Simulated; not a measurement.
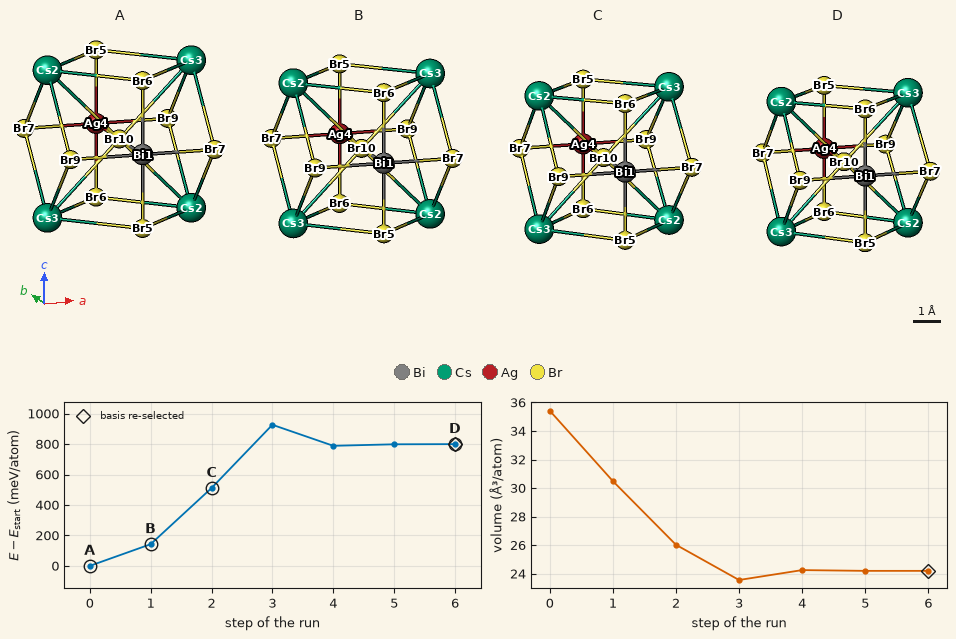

Frames of a relaxation of a crystal of Cs$_{2}$AgBiBr$_{6}$ (set up in Fm-3m), marked on the history of the run. The picture is a ball-and-stick view of the atoms within 5.0 Å of the atom that moves most (axes of the conventional cell (4 times the calculation's cell)), seen slightly off an axis. Lengths and directions refer to the drawn axes.

The run lets cell and atoms move.

All numbers below come from Kohn-Sham DFT of a periodic cell, PBE, built-in PAW.

Input file:
```yaml
crystal:
  lattice:
    - [0.0, 5.6161, 5.6161]
    - [5.6161, 0.0, 5.6161]
    - [5.6161, 5.6161, 0.0]
  atoms:
    - { symbol: Bi, position: [0.0, 0.0, 0.0] }
    - { symbol: Cs, position: [0.75, 0.75, 0.75] }
    - { symbol: Cs, position: [0.25, 0.25, 0.25] }
    - { symbol: Ag, position: [0.5, 0.5, 0.5] }
    - { symbol: Br, position: [0.74945, 0.74945, 0.25055] }
    - { symbol: Br, position: [0.25055, 0.25055, 0.74945] }
    - { symbol: Br, position: [0.74945, 0.25055, 0.25055] }
    - { symbol: Br, position: [0.74945, 0.25055, 0.74945] }
    - { symbol: Br, position: [0.25055, 0.74945, 0.74945] }
    - { symbol: Br, position: [0.25055, 0.74945, 0.25055] }
hamiltonian:
  xc: pbe
  pseudopotentials: { kind: paw }
kpoints:
  mp_grid: { grid: [3, 3, 3] }
scf:
  occupations: { method: fermi_dirac, width: 0.05 }
output:
  forces: true
  stress: true
  eigenvalues: true
  write_density: true
  write_potential: true
  elf: true
  volumetric_format: npy
relax:
  f_tol: 0.01
  max_steps: 40
  cell: { stress_tol: 0.05, p_target: 30.0 }
```

Command:
```bash
dft run input.yaml --threads 4 --pin off --max-ram 11264MiB --backend cpu --events-out ev --progress --plain --runs-dir out
```

What happens along the run?

Over 5 accepted moves (6 points after the start) the energy rises by 800 meV per atom. With the target pressure of 30 GPa, the enthalpy E + pV changes by −1303 meV per atom. Largest force component: 0.29 eV/Å at the start, 0.0079 eV/Å at the end. The pressure goes from 1.86 to 29.96 GPa. At 1 point the geometry stayed and the basis and grid were re-selected for the new cell (energy shift of 1.1 meV per atom at most each time). The largest moves relative to the cell, 0.067 Å, are those of Br5, Br6, Br7, Br8, Br9 and Br10. Br10 goes along +b. Cs and Bi and Ag stay in place. The volume changes by −31.7 %, with a = b = c 11.232 → 9.892 Å (−11.9 %). Among the contacts that change: Cs2–Br10 3.971 → 3.498 Å, Ag4–Br10 2.802 → 2.400 Å, Bi1–Br10 2.814 → 2.546 Å. Bond angles that change, for instance: Cs2–Br10–Cs2 179.8° → 177.6°. The space group stays Fm-3m (No. 225). The run took 15 s on 4 threads of Arm Neoverse V2, with other jobs on the host, peak memory 0.81 GiB. Energy changes below include the shifts from bases selected anew. From step 0 to 1: volume −13.9 %, energy +142 meV per atom. From step 1 to 2: Br atoms move most (0.05 Å), volume −14.6 %, energy +369 meV per atom. From step 2 to 6: volume −7.0 %, energy +288 meV per atom.

```tsv
step	E − E(0), meV/atom	largest force component, eV/Å	pressure, GPa	volume, Å³/atom	note
0	0.00	0.2876	1.86	35.427	
1	142.41	0.7652	8.47	30.494	
2	511.06	0.1049	20.93	26.030	
3	926.56	0.2751	33.93	23.559	
4	788.48	0.0841	29.66	24.254	
5	798.43	0.0086	29.97	24.200	
6	799.53	0.0079	29.96	24.200	same geometry, new basis
```
